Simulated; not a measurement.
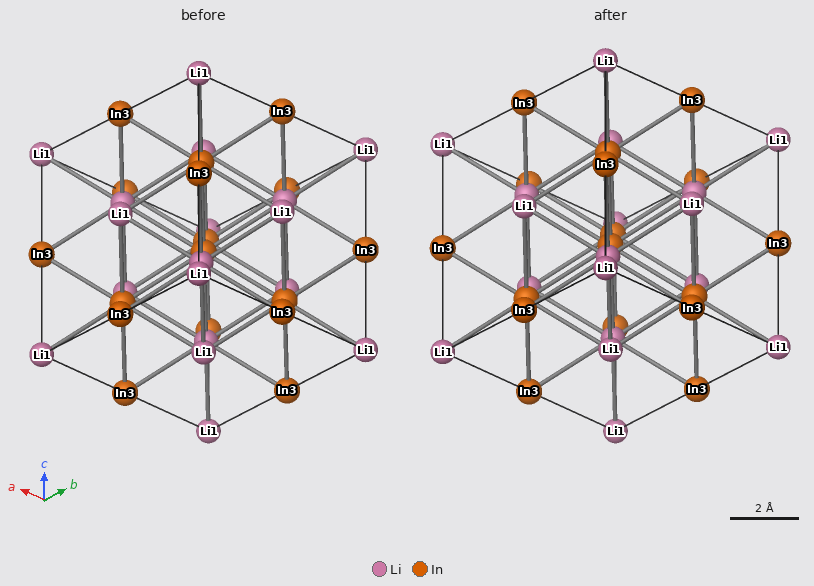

Left: a symmetric starting cell of LiIn. Right: the same structure after one change, at the same scale. Style: ball-and-stick. Shown: the conventional cell (4 times the calculation's cell), from a free direction. Lengths and directions refer to the drawn axes.

Level of theory: DFT PBEsol, scalar-relativistic, plane waves, PAW. Set-up: plane-wave cutoff 420 eV; k-point mesh 12 × 12 × 12; occupations gaussian; smearing width 0.1 eV; no spin polarisation.

What was changed?

All lengths are scaled by +3.5 % (volume +11.0 %), the atoms keeping their fractional coordinates. No relaxation follows. The starting cell wasn't computed here and needn't be at equilibrium, so the pressure needn't be due to the change alone.

How do the computed properties respond?

Some distances before and after: In–Li 2.938 → 3.043 Å, In–In 2.938 → 3.043 Å, Li–Li 2.938 → 3.043 Å. The space group stays Fd-3m (No. 227). The pressure is −3.2 GPa (not all of it need come from the change, since the unchanged cell can be under pressure at this level too). All forces vanish by symmetry.

Timing: the PBEsol single point behind this (4 atoms in its input) took 10 s of wall time on one thread (processor not recorded). The command was `dft run input.yaml --threads 1 --pin off --max-ram 1331MiB --backend cpu --events-out ev --progress --plain --runs-dir out`. The program was a development build.
